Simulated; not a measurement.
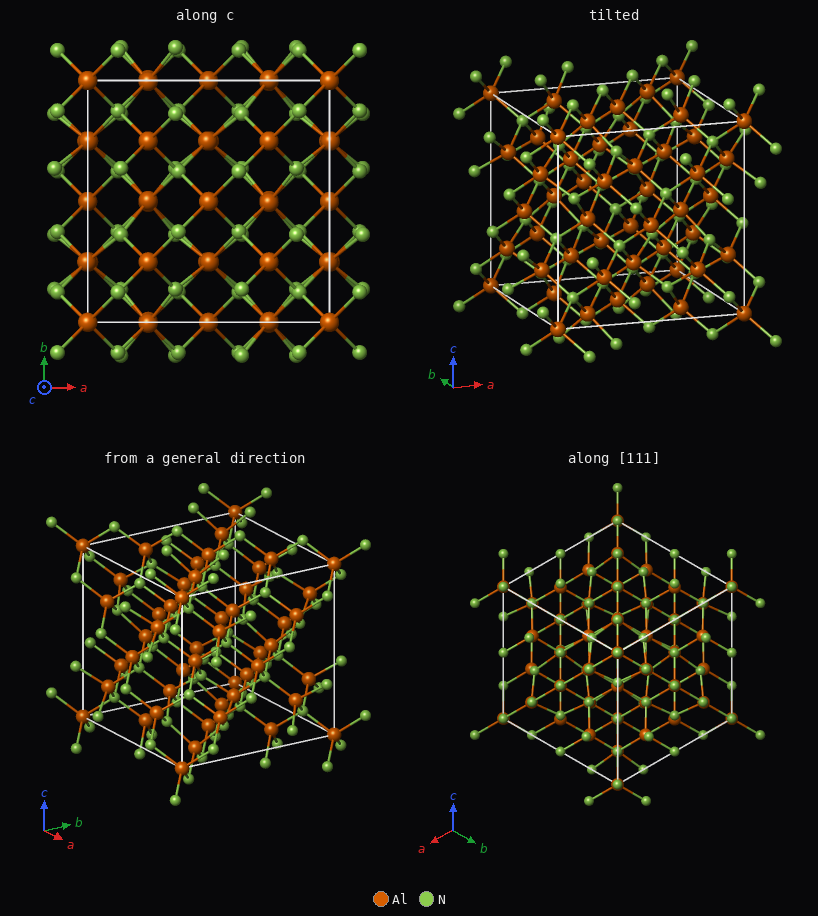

We look at a ball-and-stick model of the crystal along the c axis, slightly off an axis, from a general direction and along [111]. Lines trace the edges of the conventional unit cell. A few atoms beyond the faces are included.

A stick is drawn for Al–N up to 2.37 Å (cut-off distances).

The composition is Al7N8.

> Give the coordination environment of Al.

Each Al has four N in a distorted tetrahedral arrangement.

> Describe the connectivity.

The bonds build a three-dimensional framework.

The cell started as a structure listed in the Materials Project. Later steps of the study changed the cell or its atoms. It was set up as input for a calculation with the program.

Cost: the PBE path search behind this lasted 36 s of wall time on 4 threads of Intel Xeon Platinum 8488C (Sapphire Rapids). Shared host; development build.
